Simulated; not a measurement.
A series of calculations on TiPd

## 1. A change

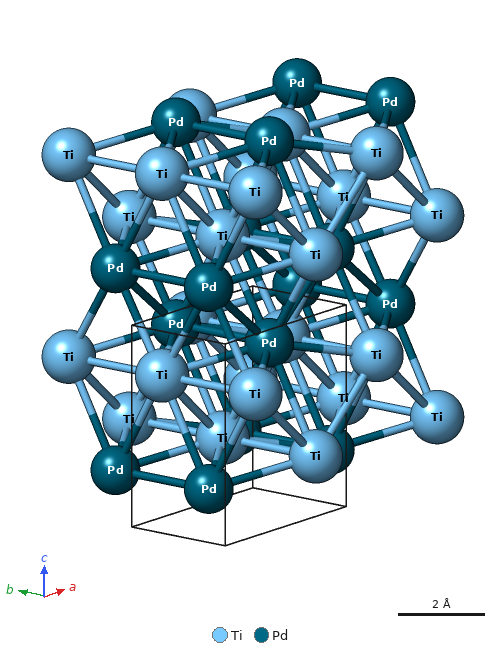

The starting point is a symmetric starting cell of TiPd. A ball-and-stick model of the cell of the calculation, repeated 2 × 2 × 2 with one cell outlined, seen from a free direction.

These are results of an electronic-structure code, DFT PBE, scalar-relativistic, plane waves, PAW, not measurements. Set-up: plane-wave cutoff 420 eV; k-point mesh 10 × 16 × 10; occupations gaussian; smearing width 0.1 eV; no spin polarisation.

Change: The cell is strained by +6.7 % along b, +4.6 % along c, +2.7 % along a (volume +14.6 %) and atoms are displaced by up to 0.19 Å (root mean square over those that move 0.16 Å) relative to the cell. No relaxation follows. The starting cell wasn't computed here and needn't be at equilibrium, so pressure and forces aren't due to the change alone.

> What is the effect?

Near-neighbour distances before and after: Pd–Ti 2.731 → 2.908 to 2.940 Å, Ti–Ti 2.775 → 2.960 Å, Pd–Pd 2.775 → 2.960 Å, Ti–Ti 3.020 → 2.891 Å. The space group stays Pmma (No. 51). The pressure is −14.2 GPa (not all of it need come from the change, since the unchanged cell can be under pressure at this level too). The principal stresses (compression positive) are −12.0 GPa along a, −12.9 GPa along c, −17.7 GPa along b. The largest forces, 0.9 eV/Å, act on 2 Ti atoms of the calculation's cell. The forces point straight back along the displacements (cosine −1.00).

The changed structure in the same view:

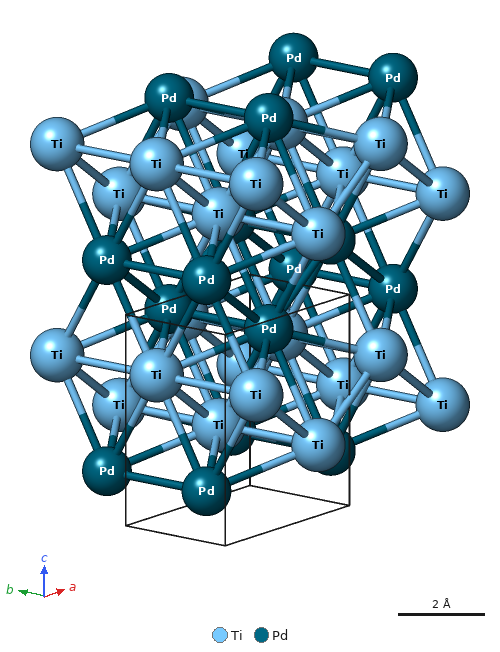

## 2. A change

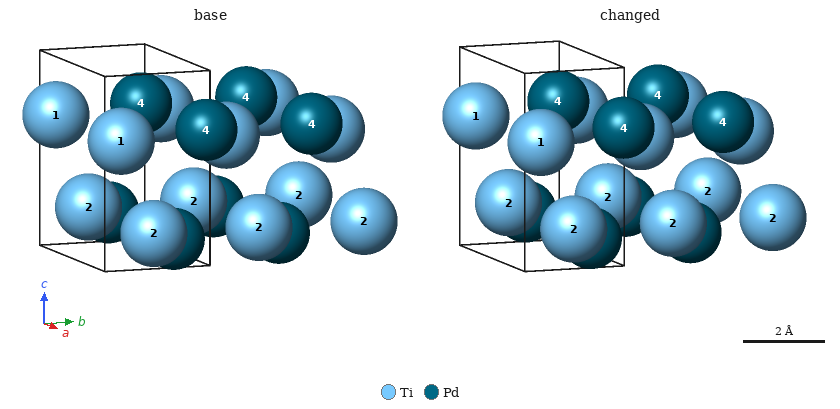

Left: a symmetric starting cell of TiPd. Right: the same structure after one change, at the same scale. The picture is a spheres-only view of the cell of the calculation, repeated 2 × 2 × 1 with one cell outlined, seen slightly off an axis.

Level of theory: DFT PBEsol, scalar-relativistic, plane waves, PAW. (plane-wave cutoff 420 eV; k-point mesh 10 × 16 × 10; occupations gaussian; smearing width 0.1 eV; no spin polarisation)

### What was changed?

The cell is strained by +1.6 % along c, −0.1 % along a, −5.2 % along b (volume −3.8 %) and atoms are displaced by up to 0.09 Å (root mean square over those that move 0.06 Å) relative to the cell. No relaxation follows. The starting cell wasn't computed here and needn't be at equilibrium, so pressure and forces aren't due to the change alone.

### And its effect?

Among the bonded contacts that change: Ti–Ti 2.775 → 2.630 Å, Pd–Pd 2.775 → 2.630 Å, Ti–Ti 3.020 → 2.929 Å, Pd–Ti 2.731 → 2.708 to 2.819 Å. The space group stays Pmma (No. 51). The pressure is 2.8 GPa (not all of it need come from the change, since the unchanged cell can be under pressure at this level too). The principal stresses (compression positive) are 12.4 GPa along b, −0.2 GPa along a, −3.9 GPa along c. The largest forces, 0.44 eV/Å, act on 2 Ti atoms of the calculation's cell. The forces mostly point back along the displacements (cosine −0.81).

## 3. Distortion

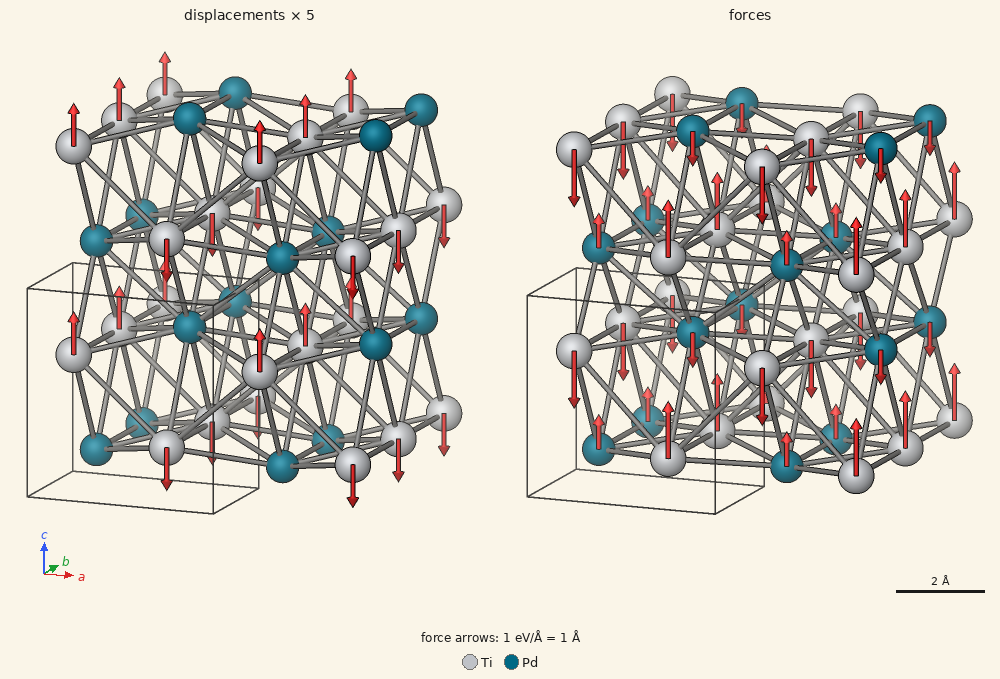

Left: a symmetric starting cell of TiPd, with red arrows for the displacements applied to it (without the part that the change of the cell carries along). Right: the displaced structure with the computed forces. Besides, the cell is strained by +7.8 % along b, +1.0 % along a, −3.4 % along c (volume +5.2 %). Style: ball-and-stick. Shown: the cell of the calculation, repeated 2 × 2 × 2 with one cell outlined, slightly off an axis.

The calculation used an electronic-structure code, DFT PBE, scalar-relativistic, plane waves, PAW. (plane-wave cutoff 420 eV; k-point mesh 10 × 16 × 10; occupations gaussian; smearing width 0.1 eV; no spin polarisation)

**How do the forces relate to the distortion?**

Atoms are displaced by up to 0.20 Å (root mean square over those that move 0.14 Å) relative to the cell. No relaxation follows. The starting cell wasn't computed here and needn't be at equilibrium, so pressure and forces aren't due to the change alone. The pressure is 0.7 GPa (not all of it need come from the change, since the unchanged cell can be under pressure at this level too). The principal stresses (compression positive) are 4.3 GPa along c, −1.0 GPa along b, −1.2 GPa along a. The largest forces, 1.4 eV/Å, act on 2 Ti atoms of the calculation's cell. The forces mostly point back along the displacements (cosine −0.82). Near-neighbour distances before and after: Ti–Ti 3.020 → 3.270 Å, Ti–Ti 2.775 → 2.992 Å, Pd–Pd 2.775 → 2.992 Å, Pd–Ti 2.731 → 2.569 to 2.768 Å. The space group stays Pmma (No. 51).

Wall time of the runs with 4 atoms in the input: PBEsol single point, 27 s; PBE single point (2 runs), 27 to 38 s each. They ran on one thread (processor not recorded). Each time covers all that its run computed. The program was a development build.
